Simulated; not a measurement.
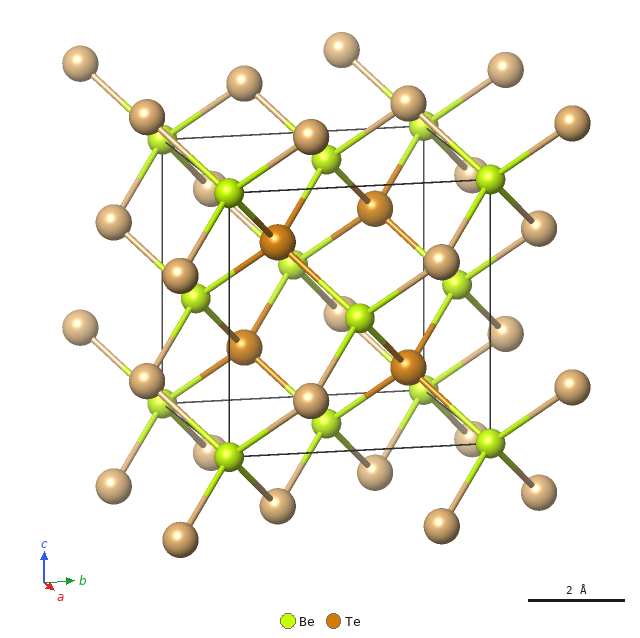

Drawn in the ball-and-stick manner and seen slightly off an axis. The outline marks the conventional unit cell. Every bond is drawn to its end, so some atoms lie outside the box, in fainter colours. Cell: a = 5.66 Å, b = 5.66 Å, c = 5.66 Å, α = 90.00°, β = 90.00°, γ = 90.00°.

The model was built from a structure as deposited in the Crystallography Open Database. Earlier steps of the study, as a rule a relaxation of our own, may have changed the cell and positions, so they can lie some per cent off the listed ones. A calculation with the program used it as input.

**What can be read from this drawing?**

The solid is BeTe. Space group: F-43m (No. 216). Lattice: face-centred cubic. In terms of structure types, this is zinc blende (sphalerite type). Counting shared atoms by their share gives 4 Be, 4 Te, or 8 atoms. Each Be atom has four Te in a tetrahedral arrangement at about 2.5 Å around it. Each Te atom is coordinated by four Be in a tetrahedral arrangement at about 2.5 Å. The bonds build a three-dimensional framework.

Calculation details: DFT PBE, scalar-relativistic, plane waves, PAW; 420 eV cutoff, k-points about 0.19 Å⁻¹ apart, Gaussian smearing of 0.05 eV, no spin polarisation.

**What is the electronic character?**

A semiconductor at this level, with a gap of 2.03 eV, indirect.

**What does a Bader analysis give?**

Be +1.47 e; Te -1.47 e.

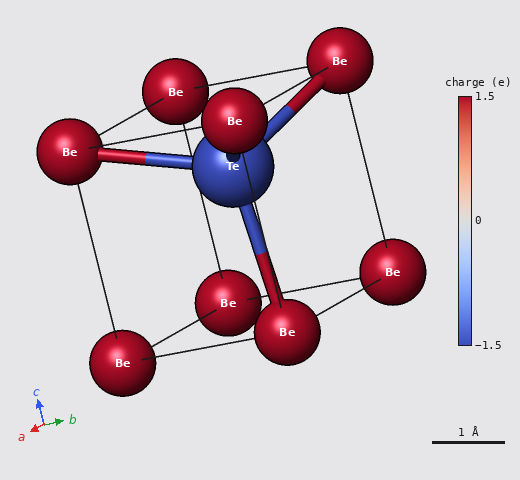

The atoms coloured by those charges. The run's cell of 2 atoms is drawn, so axes and origin can differ from the first picture.

**Is the structure relaxed at this level of theory?**

Yes. All forces vanish to within 0.01 eV/Å. The pressure is 0.0 GPa, close to zero.

Timing: a run of the PBE single point behind this (2 atoms in its input) took 8.2 s (wall time) on 4 threads of Arm Neoverse V2, with a peak memory of 0.35 GiB. The command was `dft run input.yaml --threads 4 --pin off --max-ram 7168MiB --backend cpu --events-out ev --progress --plain --runs-dir out`. The host was shared with other jobs. The program was a development build.
